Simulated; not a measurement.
**WS2: band-structure calculation**

- system: WS2 (R3m, 3 atoms in the cell)
- method: DFT LDA, scalar-relativistic, plane waves, PAW, no spin polarisation

The structure derives from an entry of the Crystallography Open Database. Figures and captions count atoms from 1; the log counts them from 0 in places.

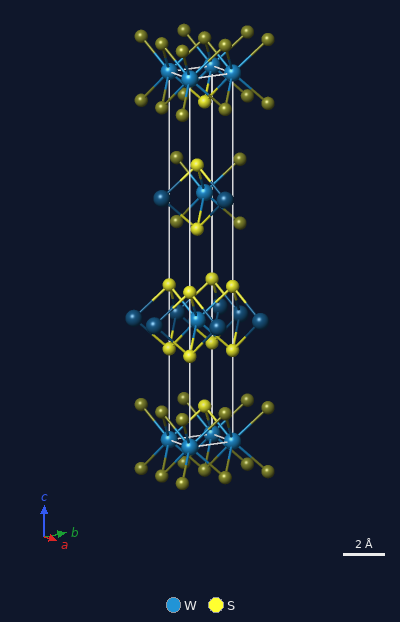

**Figure 1.** The structure (ball-and-stick view of the cell 3 times as large as that of the calculation, set on its symmetry axes, seen slightly off an axis; neighbours outside the cell are drawn fainter).

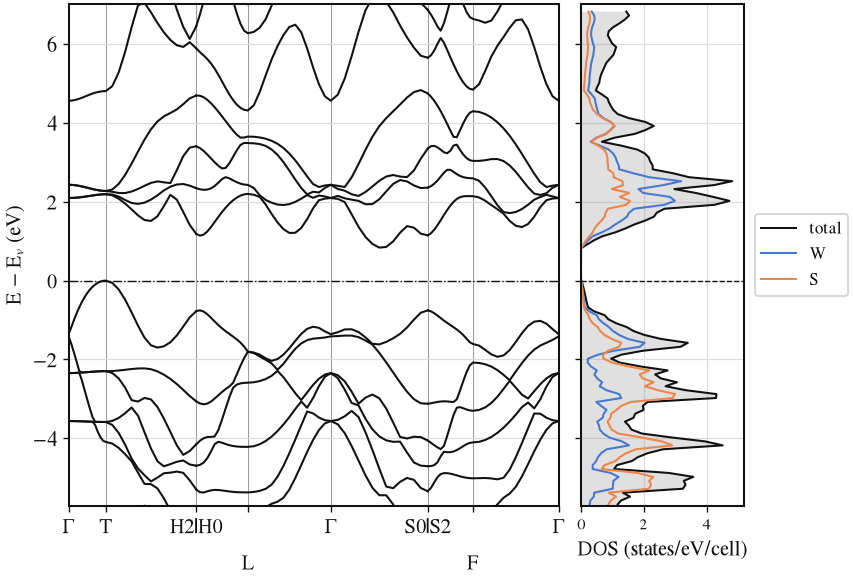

**Figure 2.** Band structure along Γ–T–H2|H0–L–Γ–S0|S2–F–Γ and density of states (projected on Löwdin-orthogonalised atomic shells), with energies from the valence-band top. There is a gap of 0.84 eV on this path, indirect, from T to between Γ and S0.

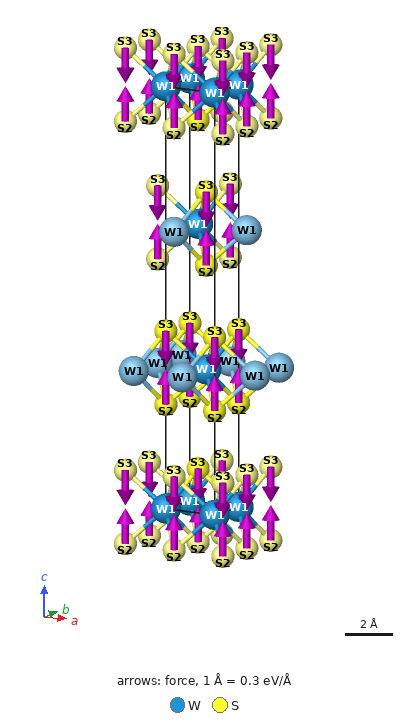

**Figure 3.** Forces on the atoms as pink arrows (ball-and-stick view of the cell 3 times as large as that of the calculation, set on its symmetry axes, seen slightly off an axis; neighbours outside the cell are drawn fainter; atoms are numbered from 1 in the order of the input); the smallest are left out. The largest act on S2, S3 (0.46 eV/Å). The geometry is not a stationary point of this energy.

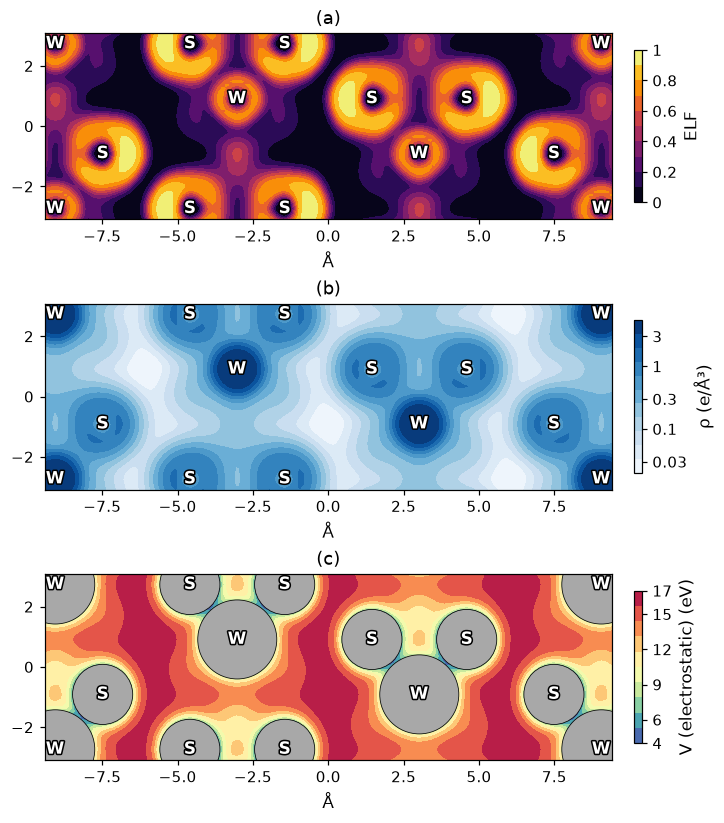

**Figure 4.** (a) ELF; (b) valence charge density (pseudo); (c) electrostatic potential (local pseudopotential plus Hartree) felt by an electron on the (110) plane of the conventional cell. Grey discs, where drawn, cover atomic cores. The plane passes through W and S nuclei. W–S (2.41 Å): ρ is about 0.63 e/Å³ halfway; the ELF is about 0.50 at the midpoint. Away from the nuclei the density in this plane falls to 0.02 e/Å³ at its lowest. The ELF has a maximum of about 0.50 in the space between the atoms. The strong features right at W lie inside the PAW spheres (semicore, d or f shells) and say nothing about bonding. Outside the cores the potential energy rises away from the atoms and is highest about 2.2 Å from the nearest atoms; outside the discs it spans about 12 eV, and its zero is arbitrary. The plotted fields are those of the smooth pseudo-waves, so they aren't physical inside the PAW spheres.

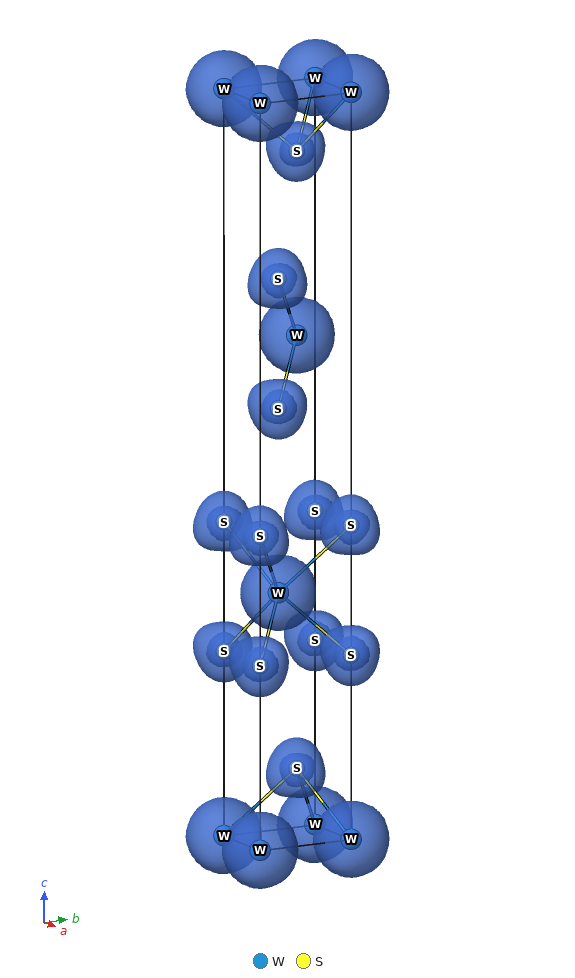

**Figure 5.** Isosurface of the valence charge density (pseudo) at 1 e/Å³ (blue), seen slightly off an axis. Sticks mark near contacts. The outline is the cell set on symmetry axes. At this value the density breaks into separate islands; it holds about 45 % of the electrons treated as valence (semicore included). It is pinched off along the W–S (2.41 Å) contacts. On the grid the lowest density along these lines, outside the cores, is 0.63 e/Å³ (W–S, 2.41 Å).

The input that produced these results follows, with the program's output.

### The input
```yaml
crystal:
  lattice:
    - [1.5786015499, 0.9114060298, 6.0393062445]
    - [-1.5786015499, 0.9114060298, 6.0393062445]
    - [0.0, -1.8228120595, 6.0393062445]
  atoms:
    - { symbol: W, position: [0.0006554627, 0.0006554627, 0.0006554627] }
    - { symbol: S, position: [0.2472223804, 0.2472223804, 0.2472223804] }
    - { symbol: S, position: [0.4208221569, 0.4208221569, 0.4208221569] }
basis:
  ecutwfc: 420
kpoints:
  mp_grid: { grid: [12, 12, 12] }
  band_path:
    path:
      - [[0.0, 0.0, 0.0], [-0.5, -0.5, -0.5], [-0.5, -0.1818497, -0.8181503]]
      - [[-0.1818497, 0.1818497, -0.5], [0.0, 0.0, -0.5], [0.0, 0.0, 0.0], [0.0, 0.34092485, -0.34092485]]
      - [[-0.34092485, 0.0, -0.65907515], [-0.5, 0.0, -0.5], [0.0, 0.0, 0.0]]
    npoints: 14
hamiltonian:
  xc: lda
scf:
  occupations: { method: gaussian, width: 0.02 }
  n_extra_bands: 7
output:
  forces: true
  stress: true
  eigenvalues: true
  populations: true
  dos: { projected: true, de: 0.02, nscf_kmesh: { grid: [18, 18, 18] } }
  bader: true
  write_density: true
  write_potential: true
  elf: true
  volumetric_format: npy
```

Command:
```bash
dft run input.yaml --threads 1 --pin off --max-ram 2560MiB --backend cpu --events-out ev --progress --plain --runs-dir out
```

### Output
```
basis.fft_grid_basis auto: the FFT boxes are laid along the combinations [[1, -1, 0], [0, 1, 0], [0, -1, 1]] of the cell's own vectors, 3.157, 6.308 and 3.157 Å long. The dense box has 24×45×24 points. Along the cell's own vectors, as sized, it would have 45×45×45, 3.52 times as many. Of the 6 symmetry operations that the crystal satisfies within crystal.symmetry.tolerance (time reversal apart; of a slab, those that keep its plane) the dense box along the cell's own vectors carries 6, and the one as laid loses 4 of those. basis.fft_grid_basis: typed keeps the cell's own vectors: state it where this run's energies or levels are differenced outside the engine with another run's, or held beside a run that keeps those vectors. Those combinations have planes normal to reciprocal vector 3, as the cell's own vectors have. Each planar average written beside output.write_density, output.write_potential has a row for each plane of the box: 24. The volumetric files lie along those combinations, not along the cell's own vectors: a cube or XSF file states them, and fields.json those of NumPy files.
scf.n_extra_bands = 7 over 13 filled bands (N_el = 26.0): the run solves 20 bands
Engine: dft, aarch64-unknown-linux-gnu
Pseudopotentials: kind: paw
Pseudopotential: W, paw, valence charge 14, recommended cutoff 420 eV (normal), W.paw
Pseudopotential: S, paw, valence charge 6, recommended cutoff 420 eV (normal), S.paw
Functional definition: SPW92
  exchange = slater_x
  correlation = pw_c
Crystal: 3 atoms, lattice volume = 52.134 Å³
Basis set: ecut = 420 eV, 999 PW (Γ), FFT grids on a1−a2, a2, −a2+a3
Bands: 20, of which v1, the nominal top of the filled ones, is band 13 counted from 1 (12 counted from 0)
Symmetry: 6 space group operations
Space group: R3m (ITA 160), of the structure as read, at distance tolerance 3.7e-5 Å
k-points: 189 of 1728 (time reversal used)
Non-local potential: W, projectors of the file, l = 0: 3, l = 1: 2, l = 2: 2, l = 3: 1
Non-local potential: S, projectors of the file, l = 0: 2, l = 1: 2, l = 2: 2
PAW form: soft (Blöchl's): semilocal exchange-correlation on the pseudo side does not see the compensation charge
PAW frozen core: W, regenerated for the run's functional, and the local potential with it (the file was generated under x = pbe(κ = 0.804, μ = 0.2195149727645171), c = pbe(β = 0.06672455060314922))
PAW frozen core: S, regenerated for the run's functional, and the local potential with it (the file was generated under x = pbe(κ = 0.804, μ = 0.2195149727645171), c = pbe(β = 0.06672455060314922))
PAW one-centre angular grid: W, 590 points (default); XC on 64 Gauss nodes
PAW one-centre angular grid: S, 110 points (default); XC on 64 Gauss nodes
Initial density: superposition of atomic densities (neutral atoms: chi_scale 0, normalization atom), corrected by the library's trained network
Initial wavefunctions: pseudopotential atomic-orbital guess
Functional: x = slater, c = lda
SCF iter   1: F=—  HF=-11871.679811 eV  |F-HF|=—  |Δ(HF+E_count)|=         —  Δρ=9.77e-3  dr2=7.25e-2  ethr=1.77e-3  ⟨swp⟩=6.1  Hψ=21725  notcnv=0  defer=4
preconditioner: auto → none  [insulator: Δε(μ)=0.850 eV  Ē_g=10.739 eV  σ=0.020 eV  W_gap=1.00  n_scr=16 (ndim 8)  ℏωp=21.8 eV  f_vac=0.009  D(μ)=0.00/eV (n_scr^D=0)  ε∞_Penn≈5.1]
SCF iter   2: F=—  HF=-11871.671021 eV  |F-HF|=—  |Δ(HF+E_count)|=   8.79e-3  Δρ=4.97e-3  dr2=1.82e-2  ethr=2.79e-4  ⟨swp⟩=1.9  Hψ=5604  notcnv=0  defer=52
SCF iter   3: F=—  HF=-11871.668532 eV  |F-HF|=—  |Δ(HF+E_count)|=   2.49e-3  Δρ=5.47e-4  dr2=4.45e-4  ethr=7.01e-5  ⟨swp⟩=2.1  Hψ=4558  notcnv=0  defer=466
SCF iter   4: F=—  HF=-11871.668407 eV  |F-HF|=—  |Δ(HF+E_count)|=   1.25e-4  Δρ=1.63e-4  dr2=2.04e-5  ethr=1.71e-6  ⟨swp⟩=2.0  Hψ=4698  notcnv=0  defer=467
SCF iter   5: F=—  HF=-11871.668406 eV  |F-HF|=—  |Δ(HF+E_count)|=   1.75e-6  Δρ=4.13e-5  dr2=7.24e-7  ethr=7.85e-8  ⟨swp⟩=2.1  Hψ=4770  notcnv=0  defer=467
SCF iter   6: F=-11871.668406 eV  HF=-11871.668406 eV  |F-HF|=2.93e-9  |Δ(HF+E_count)|=   4.31e-8  Δρ=7.96e-6  dr2=1.75e-8  ethr=3.85e-10  ⟨swp⟩=14.5  Hψ=28389  notcnv=0
SCF 1 converged in 6 iterations: F = -11871.668406 eV  dr2 = 1.75e-8
  greatest PAW one-centre occupation: 1.000 electrons in one spin orbital (limit 2), on the W atom at site 0 (counted from 0), in its partial waves of l = 0
NSCF: frozen V_eff on 101 k-points
NSCF: frozen V_eff on 580 k-points
SCF converged after 6 iterations
Free energy (F): -11871.668406 eV
Harris-Foulkes:  -11871.668406 eV  (|F-HF|=2.93e-9)
Internal energy: -11871.668406 eV  (E = F + TS)
E sigma→0 (E₀):  -11871.668406 eV
Fermi energy:    12.336030 eV
--- Per-component energies (eV) ---
  E_band       = -183.498057
  E_kinetic    = 667.786464
  E_local      = -1671.757308  (includes V_loc(G=0)·N_el)
  E_nonlocal   = 65.207174
  E_hartree    = 656.458941
  E_xc         = -458.948286
  E_vxc        = -416.206242  (∫ρ·V_xc dr)
  E_paw        = -9447.308664  (= ΣΔE_a)
  E_vpaw       = -141.442385  (= ΣTr[D̂ρ^β])
  E_aug_tail   = -0.000067  (compensation charges beyond the density's cutoff)
  E_ewald      = -1683.696207
  E_core_change = 0.589548  (= ΣΔE_core)
  E_smearing   = -0.000000  (= −TS)
  E_closure    = 0.000000  (closes the sum)
  Σ components = -11871.668406   (vs F -11871.668406, Δ=0.00e0)
--- Forces (eV/Å), atoms counted from 1 ---
  atom   1  W     -0.00000000    -0.00000000    -0.00145355
  atom   2  S      0.00000000     0.00000000     0.45519038
  atom   3  S     -0.00000000    -0.00000000    -0.45374297
  max |Σ_I F_I| component: 6.13e-6 eV/Å
--- Stress (GPa, compression-positive) ---
       -4.171421       0.000000      -0.000000
        0.000000      -4.171421      -0.000000
        0.000000      -0.000000      -4.252098
  P = ⅓ Tr σ = -4.1983 GPa (-41.983 kbar)
--- Band table (eV; the first three rows and the last of 189) ---
  k-point 0: bands = ["-62.7136", "-27.0082", "-26.8172", "-26.8172", "-3.7929", "-1.7062", "4.0695", "8.3519", "8.3519", "9.5688", "9.5688", "10.4989", "10.5547", "14.0093", "14.0093", "14.3438", "14.3438", "16.4749", "19.4217", "20.5609"]
  k-point 1: bands = ["-62.7123", "-27.0037", "-26.8424", "-26.8231", "-3.6722", "-1.6737", "4.2196", "8.0500", "8.4714", "9.1450", "9.3791", "10.4525", "10.7339", "13.9120", "14.0224", "14.1791", "14.2862", "17.0239", "19.8885", "20.5237"]
  k-point 2: bands = ["-62.7088", "-26.9914", "-26.9104", "-26.8389", "-3.3272", "-1.5806", "4.6286", "7.3475", "8.3600", "8.8014", "8.9408", "10.3544", "10.6124", "13.3128", "14.0210", "14.2030", "14.6954", "18.0940", "20.1386", "20.7925"]
  k-point 188: bands = ["-62.7136", "-27.0083", "-26.8173", "-26.8173", "-3.4869", "-2.2802", "5.3487", "7.8223", "8.3285", "8.3285", "9.6172", "9.6172", "11.9137", "14.1049", "14.1049", "14.1873", "14.1873", "16.7199", "20.0457", "21.4464"]
--- Löwdin populations: 3 sites ---
  site symbol       q [e]
     0      W     13.5829
     1      S      6.0896
     2      S      6.0944
  spilling = 0.008969 (of n_electrons = 26.000000)
--- Bader charges: 3 sites ---
  site symbol  charge [e]  shift [e]
     0      W      1.2749     0.0051
     1      S     -0.6366     0.0026
     2      S     -0.6383     0.0026
  estimated error of the sums over rays = 6.7e-4 e
```

### File bader_charges.tsv
```
# site	symbol	x_ang	y_ang	z_ang	partial_charge_e	electrons	volume_ang3	relative_density_drop	shared_charge_e	partial_wave_shift_e
# quadrature_error_electrons = 6.7e-4
0	W	0.0000	0.0000	0.0119	1.27486	72.72514	13.06	-	1.27486	0.00513
1	S	0.0000	0.0000	4.4792	-0.63656	16.63656	19.51	-	-0.63656	0.00257
2	S	0.0000	0.0000	7.6244	-0.63829	16.63829	19.57	-	-0.63829	0.00256
```

### File populations.tsv
```
# site	symbol	l	j	q
# orbitals = lowdin
# n_electrons = 26.000000
# spilling = 0.008969
0	W	0_5S	-	1.976700
0	W	0_6S	-	0.607241
0	W	1_5P	-	5.995872
0	W	2_5D	-	5.003066
1	S	0_3S	-	1.780158
1	S	1_3P	-	4.309400
2	S	0_3S	-	1.780563
2	S	1_3P	-	4.313813
```

### Results in brief

- outcome: converged
- space group (tolerance 0.01 Å): R3m (160)
- electrons treated: 26
- free energy: −11871.6684 eV
- Fermi energy: 12.336 eV
- gap on the k-point mesh: 0.85 eV
- gap on the band path: 0.84 eV
- pressure: −4.20 GPa
- largest force (length of the vector): 0.455 eV/Å
- hardware: 1 thread of Arm Neoverse V1, 24 GiB of memory available, shared host
- wall time: 95 s
- peak memory: 0.57 GiB

### Notes

Spin–orbit coupling is left out, which matters for W.
